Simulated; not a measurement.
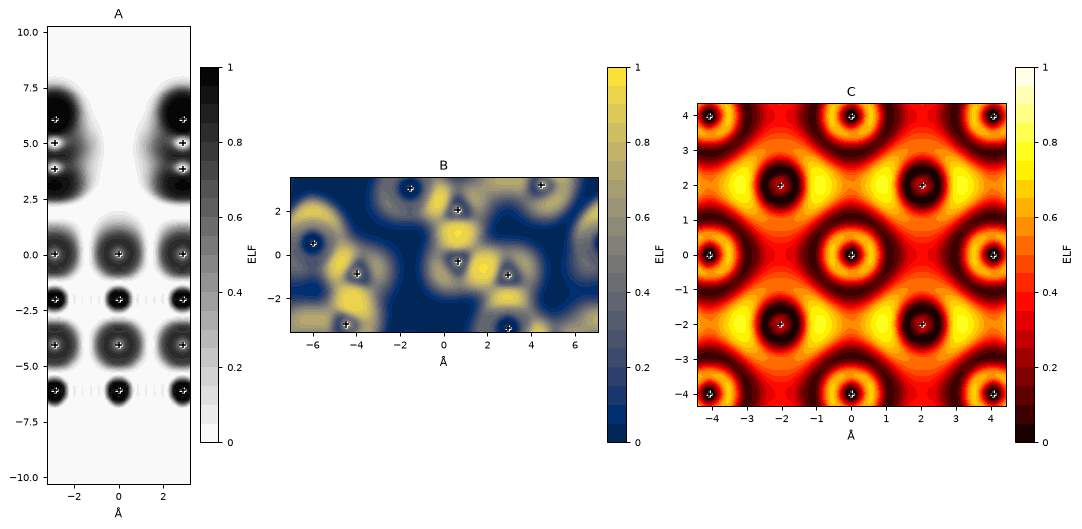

The electron localisation function of 3 systems, each on a plane through atoms (crosses mark nuclei in the plane).

These are results of DFT PBE, scalar-relativistic, plane waves, PAW, not measurements.

System 1: Si₁₃Ge₂, the (010) plane of the conventional cell. Space group Cm; a generated structure, not necessarily the stable one.

```yaml
crystal:
  lattice:
    - [-5.47352, 5.47353, -10.94562]
    - [5.47533, 5.47531, -0.00001]
    - [5.51517, -5.51512, -0.04128]
  atoms:
    - { symbol: Si, position: [0.38551, 0.22923, 0.38726] }
    - { symbol: Si, position: [0.88551, 0.72923, 0.38726] }
    - { symbol: Si, position: [0.36427, 0.74303, 0.84001] }
    - { symbol: Si, position: [0.86427, 0.24303, 0.84001] }
    - { symbol: Si, position: [0.28240, 0.17250, 0.02229] }
    - { symbol: Si, position: [0.78240, 0.67250, 0.02229] }
    - { symbol: Si, position: [0.24141, 0.74558, 0.47102] }
    - { symbol: Si, position: [0.74141, 0.24558, 0.47102] }
    - { symbol: Si, position: [0.45457, 0.00004, 0.02003] }
    - { symbol: Si, position: [0.95457, 0.50004, 0.02003] }
    - { symbol: Si, position: [0.48708, 0.49992, 0.47130] }
    - { symbol: Si, position: [0.98708, 0.99992, 0.47130] }
    - { symbol: Si, position: [0.24140, 0.25434, 0.47108] }
    - { symbol: Si, position: [0.74140, 0.75434, 0.47108] }
    - { symbol: Si, position: [0.28244, 0.82747, 0.02219] }
    - { symbol: Si, position: [0.78244, 0.32747, 0.02219] }
    - { symbol: Si, position: [0.11432, 0.49996, 0.38418] }
    - { symbol: Si, position: [0.61432, 0.99996, 0.38418] }
    - { symbol: Si, position: [0.10858, 0.99995, 0.84058] }
    - { symbol: Si, position: [0.60858, 0.49995, 0.84058] }
    - { symbol: Si, position: [0.38548, 0.77060, 0.38710] }
    - { symbol: Si, position: [0.88548, 0.27060, 0.38710] }
    - { symbol: Si, position: [0.36418, 0.25707, 0.84008] }
    - { symbol: Si, position: [0.86418, 0.75707, 0.84008] }
    - { symbol: Si, position: [0.12336, 0.99995, 0.37179] }
    - { symbol: Si, position: [0.62336, 0.49995, 0.37179] }
    - { symbol: Ge, position: [0.49780, 0.50000, 0.99544] }
    - { symbol: Ge, position: [0.99780, 0.00000, 0.99544] }
    - { symbol: Ge, position: [0.03550, 0.49987, 0.60467] }
    - { symbol: Ge, position: [0.53550, 0.99987, 0.60467] }
```

System 2: TiAl, the (010) plane of the calculation cell. Space group P4/mmm; a cell that goes back to a database of computed crystals (as listed there, or changed since), not necessarily the ambient phase; computed without spin polarisation.

```
Ti Al
1.0
     0.00000    0.00000    8.15655
    -5.64328    5.64328    4.07827
    -5.64328   -5.64328    4.07827
Ti Al
16 16
Direct
  0.62500 0.75000 0.50000
  0.12500 0.75000 0.50000
  0.37500 0.25000 0.50000
  0.87500 0.25000 0.50000
  0.37500 0.50000 0.25000
  0.87500 0.50000 0.25000
  0.37500 0.75000 0.00000
  0.87500 0.75000 0.00000
  0.62500 0.00000 0.25000
  0.12500 0.00000 0.25000
  0.62500 0.25000 0.00000
  0.12500 0.25000 0.00000
  0.62500 0.50000 0.75000
  0.12500 0.50000 0.75000
  0.37500 0.00000 0.75000
  0.87500 0.00000 0.75000
  0.50000 0.50000 0.50000
  0.00000 0.50000 0.50000
  0.25000 0.00000 0.50000
  0.75000 0.00000 0.50000
  0.25000 0.25000 0.25000
  0.75000 0.25000 0.25000
  0.25000 0.50000 0.00000
  0.75000 0.50000 0.00000
  0.50000 0.75000 0.25000
  0.00000 0.75000 0.25000
  0.50000 0.00000 0.00000
  0.00000 0.00000 0.00000
  0.50000 0.25000 0.75000
  0.00000 0.25000 0.75000
  0.25000 0.75000 0.75000
  0.75000 0.75000 0.75000
```

System 3: Li₁₆HCNF₁₆ (slab), the (100) plane of the calculation cell, a cut from vacuum to vacuum. Relaxed with some atoms or directions held in place (force components of up to 0.3 eV/Å remain).

```cif
data_structure
_symmetry_space_group_name_H-M 'P 1'
_symmetry_Int_Tables_number 1
_cell_length_a 5.7517
_cell_length_b 5.7517
_cell_length_c 26.3162
_cell_angle_alpha 90.000
_cell_angle_beta 90.000
_cell_angle_gamma 90.000
_cell_volume 870.59
loop_
_atom_site_label
_atom_site_type_symbol
_atom_site_fract_x
_atom_site_fract_y
_atom_site_fract_z
_atom_site_occupancy
Li1 Li 0.25000 0.25000 0.30400 1
Li2 Li 0.25000 0.75000 0.30400 1
Li3 Li 0.75000 0.25000 0.30400 1
Li4 Li 0.75000 0.75000 0.30400 1
F1 F 0.50000 0.50000 0.30400 1
F2 F 0.50000 0.00000 0.30400 1
F3 F 0.00000 0.50000 0.30400 1
F4 F 0.00000 0.00000 0.30400 1
Li5 Li 0.50000 0.50000 0.38127 1
Li6 Li 0.50000 0.00000 0.38127 1
Li7 Li 0.00000 0.50000 0.38127 1
Li8 Li 0.00000 0.00000 0.38127 1
F5 F 0.75000 0.75000 0.38127 1
F6 F 0.75000 0.25000 0.38127 1
F7 F 0.25000 0.75000 0.38127 1
F8 F 0.25000 0.25000 0.38127 1
Li9 Li 0.75000 0.75000 0.45881 1
Li10 Li 0.75000 0.25000 0.45899 1
Li11 Li 0.25000 0.75000 0.45899 1
Li12 Li 0.25000 0.25000 0.45901 1
F9 F 0.00029 0.00029 0.45848 1
F10 F 0.00029 0.49971 0.45848 1
F11 F 0.49971 0.00029 0.45848 1
F12 F 0.49971 0.49971 0.45848 1
Li13 Li 0.99937 0.99937 0.53395 1
Li14 Li 0.99937 0.50063 0.53395 1
Li15 Li 0.50063 0.99937 0.53395 1
Li16 Li 0.50063 0.50063 0.53395 1
F13 F 0.25000 0.25000 0.53681 1
F14 F 0.25000 0.75000 0.53659 1
F15 F 0.75000 0.25000 0.53659 1
F16 F 0.75000 0.75000 0.53590 1
C1 C 0.75000 0.75000 0.72534 1
N1 N 0.75000 0.75000 0.68135 1
H1 H 0.75000 0.75000 0.76614 1
```

> Which map belongs to which system?

Panel A is system 3, Li₁₆HCNF₁₆: the plane holds Li, F, C, N and H. C–H (1.07 Å): the ELF is about 1 at the midpoint; an ordinary covalent bond to hydrogen. Panel B is system 1, Si₁₃Ge₂: the plane holds Si and Ge. Si–Si (2.36 Å): the ELF peaks at about 0.95 between the atoms, as expected for a covalent bond. Panel C is system 2, TiAl: the plane holds Ti and Al. Ti–Al (2.85 Å): the ELF is about 0.40 at the midpoint.

Wall time of the runs: PBE single point (2 runs, 15 to 32 atoms), 25 to 26 s each; PBE relaxation (35 atoms), 1.7 min. They ran on 4 threads of Arm Neoverse V1 or Arm Neoverse V2. Launch command of the longest: `dft run input.yaml --threads 4 --pin off --max-ram 10240MiB --backend cpu --events-out ev --progress --plain --runs-dir out`. This isn't a like-for-like benchmark. The hosts were shared with other jobs. The program was a development build.
